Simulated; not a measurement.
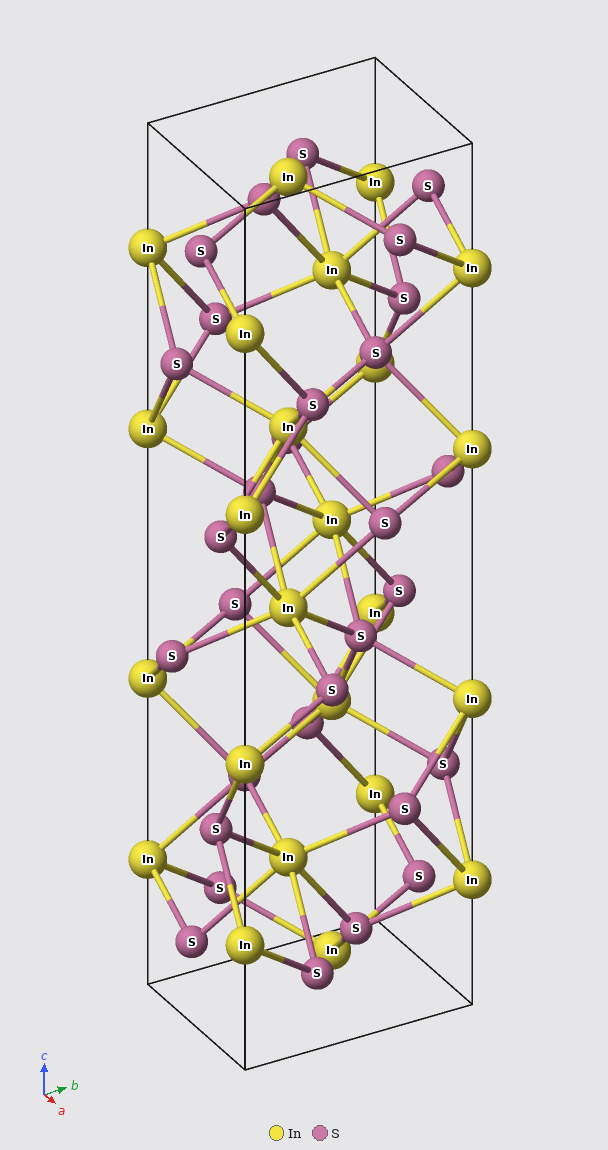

View slightly off an axis, drawn as a ball-and-stick model. Lines trace the edges of the conventional unit cell.

In$_{2}$S$_{3}$, corundum, space group R-3c (No. 167), a = 6.664 Å, b = 6.664 Å, c = 17.888 Å, α = 90.00°, β = 90.00°, γ = 120.00°. The structure comes from a structure as deposited in the Crystallography Open Database. Earlier steps of the study may have refined or changed the cell and positions. A calculation with the program used it as input.

This one geometry was computed with an electronic-structure code (DFT, plane waves, PAW) at four levels of theory: PBE with spin-orbit coupling, LDA, PBE and r2SCAN.

**Which level gives the highest pressure at this volume, and what does that say about its equilibrium volume?**

Highest: PBE with spin-orbit coupling (0.0 GPa) and PBE (0.0 GPa), which points to the largest equilibrium volume. Lowest, with the smallest volume: LDA (-5.0 GPa). Levels within 0.5 GPa of each other can't be told apart.

**How does the band gap change with the level of theory?**

LDA: a metal; PBE: a gap of 0.25 eV, indirect; PBE with spin-orbit coupling: a gap of 0.26 eV, indirect; r2SCAN: a gap of 0.79 eV, indirect.

**Collect the results in a table.**

| level | cutoff (eV) | k-mesh of the run's cell | gap (eV) | pressure (GPa) |
| --- | --- | --- | --- | --- |
| PBE with spin-orbit coupling | 420 | 6×6×6 | 0.26 | 0.0 |
| LDA | 420 | 6×6×6 | metal | -5.0 |
| PBE | 420 | 6×6×6 | 0.25 | 0.0 |
| r2SCAN | 500 | 6×6×6 | 0.79 | -2.2 |

Gaps are taken on the k-mesh, the band path or extra points of each run.

Wall-clock times with 10 atoms in the input: LDA single point, 90 s; PBE single point, 91 s; r2SCAN single point, 2.4 min; PBE single point with spin-orbit coupling, 5.1 min. They ran on 2 threads of Arm Neoverse V2. Launch command: `dft run input.yaml --threads 2 --pin off --max-ram 5120MiB --backend cpu --events-out ev --progress --plain --runs-dir out`. The times give a sense of scale, and aren't a controlled comparison. The hosts were shared, so the times are rough. The program was a development build.
